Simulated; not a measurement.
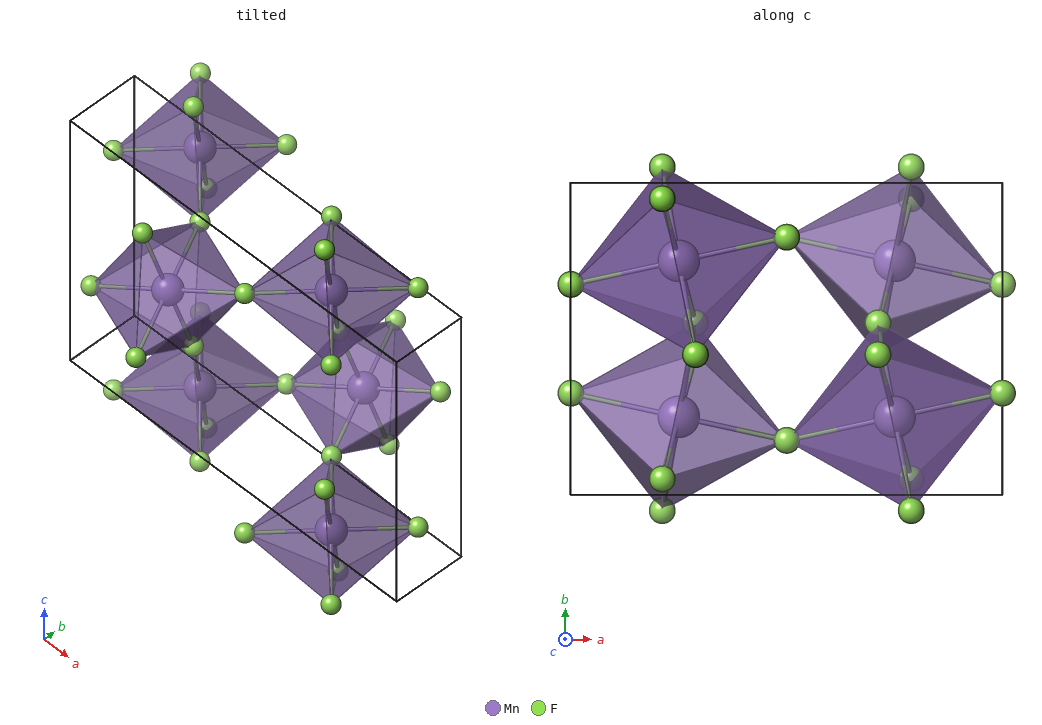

Structure drawing (polyhedral), viewed slightly off an axis and along the c axis. Thin lines show the conventional unit cell, with boundary atoms drawn in all their periodic places. A few atoms beyond the faces are included.

Describe the crystal.

It has the composition MnF₃. The structure has C2/c (No. 15) symmetry and a base-centred monoclinic lattice. The cell has 16 atoms, namely 4 Mn, 12 F. The polyhedra are MnF6 octahedra; they share corners. The Mn atoms are each bonded to six F in a distorted octahedral arrangement. The F atoms are each bonded to two Mn in a bent arrangement. The bonds build a three-dimensional framework.

Origin of the cell: a structure listed in the Materials Project. Earlier steps of the study may have refined or changed the cell and positions. It was set up as input for a calculation with the program.

Cost: the PBE cell relaxation behind this (8 atoms in its input) was stopped at its time limit after 52 min of wall time on one thread of AMD EPYC 7R43 (Zen 3), with a peak memory of 1.2 GiB. The host was shared with other jobs. The program was a development build.
